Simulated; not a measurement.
System: MnPt₃, space group Pm-3m (No. 221).

The given structure:
```
Mn Pt
1.0
     3.89700    0.00000    0.00000
     0.00000    3.89700    0.00000
     0.00000    0.00000    3.89700
Mn Pt
1 3
Direct
  0.00000 0.00000 0.00000
  0.00000 0.50000 0.50000
  0.50000 0.00000 0.50000
  0.50000 0.50000 0.00000
```

How it was computed, with an electronic-structure code: volume and cell lengths of one structure relaxed by several density functionals; plane waves with PAW datasets, Γ-centred k mesh. All runs: collinear spin. The state reached is ferromagnetic.

```json
{"setting": "occupations", "value": "Gaussian"}
{"setting": "smearing width", "value": "0.1 eV"}
```

The space group named is that of the starting cell.

Describe the result: the volume by functional. The cases: PBE; LDA; PBE+D3(BJ).

LDA gives 14.182 Å³/atom, PBE+D3(BJ) 14.674 Å³/atom and PBE 15.136 Å³/atom.

```json
{"functional": "PBE", "volume (Å³/atom)": "15.136"}
{"functional": "LDA", "volume (Å³/atom)": "14.182"}
{"functional": "PBE+D3(BJ)", "volume (Å³/atom)": "14.674"}
```

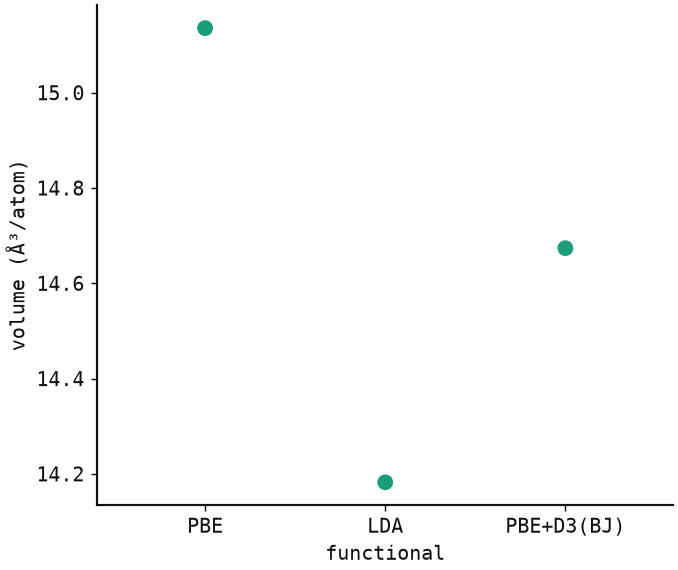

Wall time of the runs with 4 atoms in the input, where recorded: PBE+D3(BJ) cell relaxation, 2.8 min; PBE cell relaxation, 3 min; LDA cell relaxation, 3.9 min. They ran on one thread of Arm Neoverse V1. This isn't a like-for-like benchmark. The hosts were shared with other jobs. The program was a development build.
